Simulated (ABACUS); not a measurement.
**Run report: Mo, band-structure run**

The run: band-structure run of Mo (Im-3m, 1 atom in the cell). Method and program: Kohn-Sham DFT of a periodic cell, B86bPBE, SSSP 1.3 efficiency PBE, no spin polarisation (ABACUS 3.10.1).

The structure derives from a Materials Project entry. It belongs to a series of runs on one base structure; here: bands on the converged density.

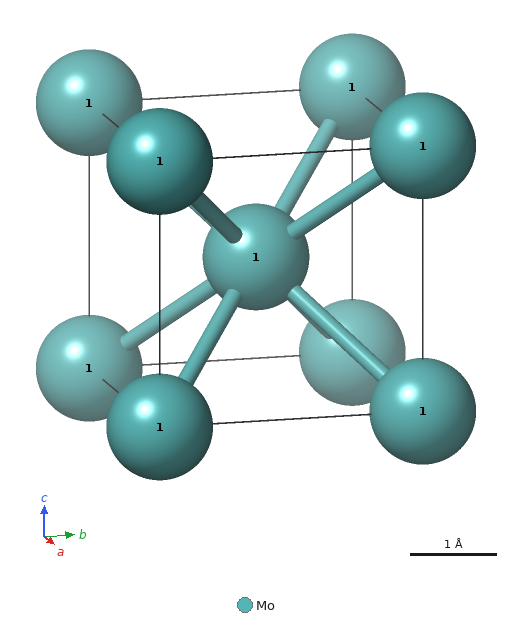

*The structure (ball-and-stick view of the cell 2 times as large as that of the calculation, set on its symmetry axes, seen slightly off an axis; atoms are numbered from 1 in the order of the input).*

Summary:

```tsv
quantity	value
outcome	converged
space group (tolerance 0.01 Å)	Im-3m (229)
electrons treated	14
Fermi energy of the self-consistent step	20.983 eV
hardware	4 threads of Intel Xeon (Granite Rapids), 16 GiB of memory available, shared host
wall time	0.73 s (CPU time 2.6 s)
peak memory	0.32 GiB
```

The input:
```
INPUT_PARAMETERS
suffix              Mo
calculation         nscf
basis_type          pw
pseudo_dir          ./
symmetry            -1
dft_functional      GGA_X_B86_MGC+GGA_C_PBE
ecutwfc             55.0
pseudo_rcut         10
nspin               1
nbands              17
ks_solver           dav
smearing_method     fd
smearing_sigma      0.00367493
scf_thr             1e-08
scf_nmax            100
mixing_type         broyden
mixing_beta         0.7
ecutrho             440.0
init_chg            file
pw_diag_thr         1e-07
out_band            1
kpar                4
```

File STRU:
```
ATOMIC_SPECIES
Mo 95.9500 Mo_ONCV_PBE-1.0.oncvpsp.upf

LATTICE_CONSTANT
1.8897261246

LATTICE_VECTORS
1.5838089719 1.5838089719 1.5838089719
-1.5838089719 1.5838089719 1.5838089719
-1.5838089719 -1.5838089719 1.5838089719

ATOMIC_POSITIONS
Direct

Mo
0.0
1
0.0000000000 0.0000000000 0.0000000000 1 1 1
```

File KPT:
```
K_POINTS
8
Line
0.00000000 0.00000000 0.00000000 10 // G
-0.50000000 -0.50000000 -0.50000000 10 // H
0.00000000 0.00000000 -0.50000000 10 // N
0.00000000 0.00000000 0.00000000 10 // G
-0.25000000 0.25000000 -0.25000000 10 // P
-0.50000000 -0.50000000 -0.50000000 1 // H
-0.25000000 0.25000000 -0.25000000 10 // P
0.00000000 0.00000000 -0.50000000 1 // N
```

Run as:
```bash
OMP_NUM_THREADS=1 mpirun -np 4 abacus > log
```

The program's output:
```
ABACUS v3.10.1

               Atomic-orbital Based Ab-initio Computation at UStc

 ------------------------------------------------------------------------------------

 READING GENERAL INFORMATION
                           global_out_dir = OUT.Mo/
                           global_in_card = INPUT
                               pseudo_dir = ./
                              orbital_dir =
                                    DSIZE = 4
                                    GSIZE = 1

 READING UNITCELL INFORMATION
                                    ntype = 1
                  lattice constant (Bohr) = 1.88973
              lattice constant (Angstrom) = 1

 READING ATOM TYPE 1
                               atom label = Mo
                      L=0, number of zeta = 1
                      L=1, number of zeta = 1
                      L=2, number of zeta = 1
             number of atom for this type = 1

                        TOTAL ATOM NUMBER = 1
DIRECT COORDINATES
    atom                   x                   y                   z     mag                  vx                  vy                  vz
taud_Mo1            0.0000000000        0.0000000000        0.0000000000  0.0000        0.0000000000        0.0000000000        0.0000000000

                          Volume (Bohr^3) = 107.242
                             Volume (A^3) = 15.8916

 Lattice vectors: (Cartesian coordinate: in unit of a_0)
             +1.58381            +1.58381            +1.58381
             -1.58381            +1.58381            +1.58381
             -1.58381            -1.58381            +1.58381
 Reciprocal vectors: (Cartesian coordinate: in unit of 2 pi/a_0)
            +0.315695                  -0           +0.315695
            -0.315695           +0.315695                  -0
                   +0           -0.315695           +0.315695
 The esolver type has been set to : ksdft_pw

                PAO radial cut off (Bohr) = 10

 Read in pseudopotential file is Mo_ONCV_PBE-1.0.oncvpsp.upf
                     pseudopotential type = NC
          exchange-correlation functional = PBE
                 nonlocal core correction = 0
                        valence electrons = 14
                                     lmax = 2
                           number of zeta = 4
                     number of projectors = 6
                           L of projector = 0
                           L of projector = 0
                           L of projector = 1
                           L of projector = 1
                           L of projector = 2
                           L of projector = 2
 XC functional updated to : GGA_X_B86_MGC+GGA_C_PBE
          exchange-correlation functional = GGA_X_B86_MGC+GGA_C_PBE
     initial pseudo atomic orbital number = 10

 SETUP THE ELECTRONS NUMBER
            electron number of element Mo = 14
      total electron number of element Mo = 14
            AUTOSET number of electrons:  = 14
                           occupied bands = 7
                                   NBANDS = 17
                                   NLOCAL = 9

%%%%%%%%%%%%%%%%%%%%%%%%%%%%%%%%%%%%%%%%%%%%%%%%%%%%%%%%%%%%%%%%%%%%%%%%%%%%%%%%%%%%%%%%%%%%%%%%%%%%%%%%%%
 Warning: the number of valence electrons in pseudopotential > 6 for Mo: [Kr] 4d5 5s1
 Pseudopotentials with additional electrons can yield (more) accurate outcomes, but may be less efficient.
 If you're confident that your chosen pseudopotential is appropriate, you can safely ignore this warning.
%%%%%%%%%%%%%%%%%%%%%%%%%%%%%%%%%%%%%%%%%%%%%%%%%%%%%%%%%%%%%%%%%%%%%%%%%%%%%%%%%%%%%%%%%%%%%%%%%%%%%%%%%%

 SETUP THE PLANE WAVE BASIS
 energy cutoff for charge/potential (unit:Ry) = 220
            fft grid for charge/potential = [ 25, 25, 25 ]
                        fft grid division = [ 1, 1, 1 ]
        big fft grid for charge/potential = [ 36, 36, 36 ]
                                     nbxx = 46656
                                     nrxx = 15625

 SETUP PLANE WAVES FOR CHARGE/POTENTIAL
                    number of plane waves = 5895
                         number of sticks = 449

 PARALLEL PW FOR CHARGE/POTENTIAL
     PROC   COLUMNS(POT)             PW
        1            449           5895
 --------------- sum -------------------
        1            449           5895
                            number of |g| = 93
                                  max |g| = 19.7333
                                  min |g| = 0

 energy cutoff for dense charge/potential (unit:Ry) = 440
      fft grid for dense charge/potential = [ 36, 36, 36 ]
                                     nrxx = 46656

 SETUP PLANE WAVES FOR dense CHARGE/POTENTIAL
                    number of plane waves = 16727
                         number of sticks = 887

 PARALLEL PW FOR dense CHARGE/POTENTIAL
     PROC   COLUMNS(POT)             PW
        1            887          16727
 --------------- sum -------------------
        1            887          16727
                            number of |g| = 185
                                  max |g| = 39.6659
                                  min |g| = 0

----------- Double Check Mixing Parameters Begin ------------
mixing_type: broyden
mixing_beta: 0.7
mixing_gg0: 1
mixing_gg0_min: 0.1
mixing_ndim: 8
----------- Double Check Mixing Parameters End ------------

 SETUP K-POINTS
                                    nspin = 1
                                   nkstot = 62
K-POINTS DIRECT COORDINATES
 KPOINTS    DIRECT_X    DIRECT_Y    DIRECT_Z  WEIGHT
       1  0.00000000  0.00000000  0.00000000  1.0000
       2 -0.05000000 -0.05000000 -0.05000000  1.0000
       3 -0.10000000 -0.10000000 -0.10000000  1.0000
       4 -0.15000000 -0.15000000 -0.15000000  1.0000
       5 -0.20000000 -0.20000000 -0.20000000  1.0000
       6 -0.25000000 -0.25000000 -0.25000000  1.0000
       7 -0.30000000 -0.30000000 -0.30000000  1.0000
       8 -0.35000000 -0.35000000 -0.35000000  1.0000
       9 -0.40000000 -0.40000000 -0.40000000  1.0000
      10 -0.45000000 -0.45000000 -0.45000000  1.0000
      11 -0.50000000 -0.50000000 -0.50000000  1.0000
      12 -0.45000000 -0.45000000 -0.50000000  1.0000
      13 -0.40000000 -0.40000000 -0.50000000  1.0000
      14 -0.35000000 -0.35000000 -0.50000000  1.0000
      15 -0.30000000 -0.30000000 -0.50000000  1.0000
      16 -0.25000000 -0.25000000 -0.50000000  1.0000
      17 -0.20000000 -0.20000000 -0.50000000  1.0000
      18 -0.15000000 -0.15000000 -0.50000000  1.0000
      19 -0.10000000 -0.10000000 -0.50000000  1.0000
      20 -0.05000000 -0.05000000 -0.50000000  1.0000
      21  0.00000000  0.00000000 -0.50000000  1.0000
      22  0.00000000  0.00000000 -0.45000000  1.0000
      23  0.00000000  0.00000000 -0.40000000  1.0000
      24  0.00000000  0.00000000 -0.35000000  1.0000
      25  0.00000000  0.00000000 -0.30000000  1.0000
      26  0.00000000  0.00000000 -0.25000000  1.0000
      27  0.00000000  0.00000000 -0.20000000  1.0000
      28  0.00000000  0.00000000 -0.15000000  1.0000
      29  0.00000000  0.00000000 -0.10000000  1.0000
      30  0.00000000  0.00000000 -0.05000000  1.0000
[... 32 further k points ...]

           k-point number in this process = 16
       minimum distributed K point number = 15

[... K-POINTS CARTESIAN COORDINATES: 16 rows ...]

[... K-POINTS DIRECT COORDINATES: 16 rows ...]

 SETUP PLANE WAVES FOR WAVE FUNCTIONS
     energy cutoff for wavefunc (unit:Ry) = 55
              fft grid for wave functions = [ 25, 25, 25 ]
                    number of plane waves = 1061
                         number of sticks = 139

 PARALLEL PW FOR WAVE FUNCTIONS
     PROC   COLUMNS(POT)             PW
        1            139           1061
 --------------- sum -------------------
        1            139           1061

 SETUP NONLOCAL PSEUDOPOTENTIALS IN PLANE WAVE BASIS
 Mo non-local projectors:
 projector 1 L=0
 projector 2 L=0
 projector 3 L=1
 projector 4 L=1
 projector 5 L=2
 projector 6 L=2
      TOTAL NUMBER OF NONLOCAL PROJECTORS = 18

 Init Non-Local PseudoPotential table :
 Init Non-Local-Pseudopotential done.

                                     npwx = 746

 Make real space PAO into reciprocal space.
       max mesh points in Pseudopotential = 1001
     dq(describe PAO in reciprocal space) = 0.01
                                    max q = 894

 number of pseudo atomic orbitals for Mo is 4
WARNING: norm of atomic wavefunction # 3 of atomic type Mo is 0.999764, renormalized
WARNING: norm of atomic wavefunction # 4 of atomic type Mo is 0.999994, renormalized

 -------------------------------------------
 NONSELF-CONSISTENT
 -------------------------------------------
                                 init_chg = file
 try to read charge from file
 Read in the charge density: OUT.Mo//Mo-CHARGE-DENSITY.restart

 PW ALGORITHM --------------- ION=   1  ELEC=   1--------------------------------
 k(1/62) Iter steps (avg)=13 threshold=1e-07
 k(2/62) Iter steps (avg)=15 threshold=1e-07
 k(3/62) Iter steps (avg)=12 threshold=1e-07
 k(4/62) Iter steps (avg)=15 threshold=1e-07
 k(5/62) Iter steps (avg)=13 threshold=1e-07
 k(6/62) Iter steps (avg)=12 threshold=1e-07
 k(7/62) Iter steps (avg)=19 threshold=1e-07
 k(8/62) Iter steps (avg)=12 threshold=1e-07
 k(9/62) Iter steps (avg)=14 threshold=1e-07
 k(10/62) Iter steps (avg)=21 threshold=1e-07
 k(11/62) Iter steps (avg)=15 threshold=1e-07
 k(12/62) Iter steps (avg)=29 threshold=1e-07
 k(13/62) Iter steps (avg)=26 threshold=1e-07
 k(14/62) Iter steps (avg)=18 threshold=1e-07
 k(15/62) Iter steps (avg)=15 threshold=1e-07
 k(16/62) Iter steps (avg)=14 threshold=1e-07
[... levels at 16 k points of this process ...]

 Density error is 0.00000000000
                          Error Threshold = 1.00000000000e-07
----------------------------------------------------------
     Energy           Rydberg                 eV
----------------------------------------------------------
 E_KohnSham     -137.2451235756      -1867.3157033426
 E_KS(sigma->0) -137.2449165556      -1867.3128866903
 E_Harris       -137.2451235756      -1867.3157033426
 E_band         -4.3051167440        -58.5741182740
 E_one_elec     -20.9298552826       -284.7652901590
 E_Hartree      18.5352302461        252.1847450888
 E_xc           -15.6890333866       -213.4602501695
 E_Ewald        -119.1610511124      -1621.2692747984
 E_entropy(-TS) -0.0004140401        -0.0056333045
 E_descf        0.0000000000         0.0000000000
 E_exx          0.0000000000         0.0000000000
 E_Fermi        1.5587789318         21.2082753952
----------------------------------------------------------

 charge density convergence is achieved
 final etot is -1867.3157033 eV
 EFERMI = 21.208275395 eV

 STATE ENERGY(eV) AND OCCUPATIONS    NSPIN == 1
 1/16 kpoint (Cartesian) = 0.0000 0.0000 0.0000 (683 pws)
       1       -40.3874      0.0322581
       2       -13.7176      0.0322581
       3       -13.7176      0.0322581
       4       -13.7176      0.0322581
       5        13.7243      0.0322581
       6        19.5392      0.0322581
       7        19.5392      0.0322581
       8        19.5392      0.0322581
       9        22.5075    1.67413e-13
      10        22.5075    1.67413e-13
      11        35.9795        0.00000
      12        35.9795        0.00000
      13        35.9795        0.00000
      14        46.9665        0.00000
      15        46.9665        0.00000
      16        50.5619        0.00000
      17        50.5619        0.00000

 2/16 kpoint (Cartesian) = 0.0000 0.0000 -0.031569 (719 pws)
       1       -40.3756      0.0322581
       2       -13.7655      0.0322581
       3       -13.7392      0.0322581
       4       -13.7392      0.0322581
       5        13.9414      0.0322581
       6        19.5265      0.0322581
       7        19.5265      0.0322581
       8        19.6352      0.0322581
       9        22.2267    4.60075e-11
      10        22.6069    2.29289e-14
      11        36.1950        0.00000
      12        36.3392        0.00000
      13        36.3392        0.00000
      14        44.8358        0.00000
      15        47.3775        0.00000
      16        50.2174        0.00000
      17        50.2174        0.00000

 3/16 kpoint (Cartesian) = 0.0000 0.0000 -0.063139 (723 pws)
       1       -40.3417      0.0322581
       2       -13.8961      0.0322581
       3       -13.8021      0.0322581
       4       -13.8021      0.0322581
       5        14.5563      0.0322581
       6        19.5198      0.0322581
       7        19.5198      0.0322581
       8        19.9197      0.0322581
       9        21.4781    0.000145423
      10        22.8850    8.81379e-17
      11        36.7521        0.00000
      12        37.3539        0.00000
      13        37.3539        0.00000
      14        41.6730        0.00000
      15        48.5997        0.00000
      16        49.0556        0.00000
      17        49.0556        0.00000

 4/16 kpoint (Cartesian) = 0.0000 0.0000 -0.094708 (731 pws)
       1       -40.2900      0.0322581
       2       -14.0763      0.0322581
       3       -13.9010      0.0322581
       4       -13.9010      0.0322581
       5        15.4568      0.0322581
       6        19.5929      0.0322581
       7        19.5929      0.0322581
       8        20.3809      0.0322581
       9        20.4607      0.0322581
      10        23.2806    3.22407e-20
      11        37.4777        0.00000
      12        38.7934        0.00000
      13        38.7934        0.00000
      14        38.8929        0.00000
      15        47.2583        0.00000
      16        47.2583        0.00000
      17        50.5832        0.00000

 5/16 kpoint (Cartesian) = 0.0000 0.0000 -0.12628 (727 pws)
       1       -40.2271      0.0322581
       2       -14.2655      0.0322581
       3       -14.0269      0.0322581
       4       -14.0269      0.0322581
       5        16.4368      0.0322581
       6        19.3579      0.0322581
       7        19.8247      0.0322581
       8        19.8247      0.0322581
       9        20.9979      0.0317849
      10        23.7168    5.24802e-24
      11        36.9482        0.00000
      12        38.2459        0.00000
      13        39.9395        0.00000
      14        39.9395        0.00000
      15        45.8357        0.00000
      16        45.8357        0.00000
      17        51.6985        0.00000

 6/16 kpoint (Cartesian) = 0.0000 0.0000 -0.15785 (731 pws)
       1       -40.1601      0.0322581
       2       -14.4283      0.0322581
       3       -14.1682      0.0322581
       4       -14.1682      0.0322581
       5        17.1688      0.0322581
       6        18.2971      0.0322581
       7        20.2735      0.0322581
       8        20.2735      0.0322581
       9        21.7372    8.21901e-07
      10        24.2251    2.01617e-28
      11        36.1378        0.00000
      12        38.9956        0.00000
      13        39.2566        0.00000
      14        39.2566        0.00000
      15        46.5172        0.00000
      16        46.5172        0.00000
      17        50.0585        0.00000

[... levels at 10 further k points ...]

 --------------------------------------------
 !FINAL_ETOT_IS -1867.315703342607 eV
 --------------------------------------------

 Output bands in file: OUT.Mo/BANDS_1.dat
```

Standard output:
```
ABACUS v3.10.1

               Atomic-orbital Based Ab-initio Computation at UStc

 dft_functional readin is: GGA_X_B86_MGC+GGA_C_PBE
 dft_functional in pseudopot file is: PBE
 Please make sure this is what you need

%%%%%%%%%%%%%%%%%%%%%%%%%%%%%%%%%%%%%%%%%%%%%%%%%%%%%%%%%%%%%%%%%%%%%%%%%%%%%%%%%%%%%%%%%%%%%%%%%%%%%%%%%
 Warning: the number of valence electrons in pseudopotential > 6 for Mo: [Kr] 4d5 5s1
 Pseudopotentials with additional electrons can yield (more) accurate outcomes, but may be less efficient.
 If you're confident that your chosen pseudopotential is appropriate, you can safely ignore this warning.
%%%%%%%%%%%%%%%%%%%%%%%%%%%%%%%%%%%%%%%%%%%%%%%%%%%%%%%%%%%%%%%%%%%%%%%%%%%%%%%%%%%%%%%%%%%%%%%%%%%%%%%%%

 UNIFORM GRID DIM        : 25 * 25 * 25
 UNIFORM GRID DIM(BIG)   : 36 * 36 * 36
 UNIFORM GRID DIM(DENSE) : 36 * 36 * 36
func,idGGA_X_B86_MGC 105
func,idGGA_C_PBE 130
 ---------------------------------------------------------
 ---------------------------------------------------------
 SPIN    KPOINTS         PROCESSORS  THREADS
 1       62              4           4
 ---------------------------------------------------------
 Use plane wave basis
 ---------------------------------------------------------
 ELEMENT NATOM       XC
 Mo      1
 ---------------------------------------------------------
 Initial plane wave basis and FFT box
 ---------------------------------------------------------
 -------------------------------------------
 NONSELF-CONSISTENT :
 -------------------------------------------
 START CHARGE      : file
 ITER       ETOT/eV          EDIFF/eV         DRHO     TIME/s
 DA1     -1.86731570e+03   0.00000000e+00   0.0000e+00   0.45
```
